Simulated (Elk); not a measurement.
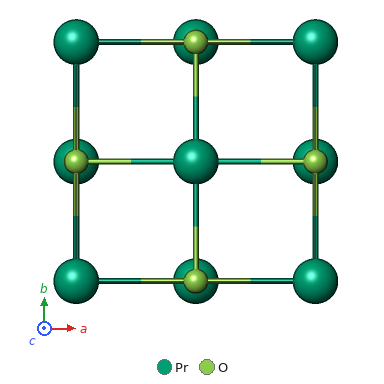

Drawn in the ball-and-stick manner and seen along the c axis. The conventional unit cell is drawn as a box.

Cell constants: a = 5.079 Å, b = 5.079 Å, c = 5.079 Å, α = 90.00°, β = 90.00°, γ = 90.00°.

Connected in the drawing: O–Pr up to 3.20 Å (cut-off distances).

The composition is PrO.

What lattice type does the structure have?

Answer. Face-centred cubic.

Describe the environment of the O atoms.

Answer. Six Pr in an octahedral arrangement at about 2.5 Å.

Describe the bonded network.

Answer. The bonds build a three-dimensional framework.

Origin of the cell: a structure listed in the Materials Project. Earlier steps of the study may have refined or changed the cell and positions. It was run through Elk as a DFT input.

The Elk run behind this (2 atoms in its input) needed 5.1 min of wall time on one thread (processor not recorded).
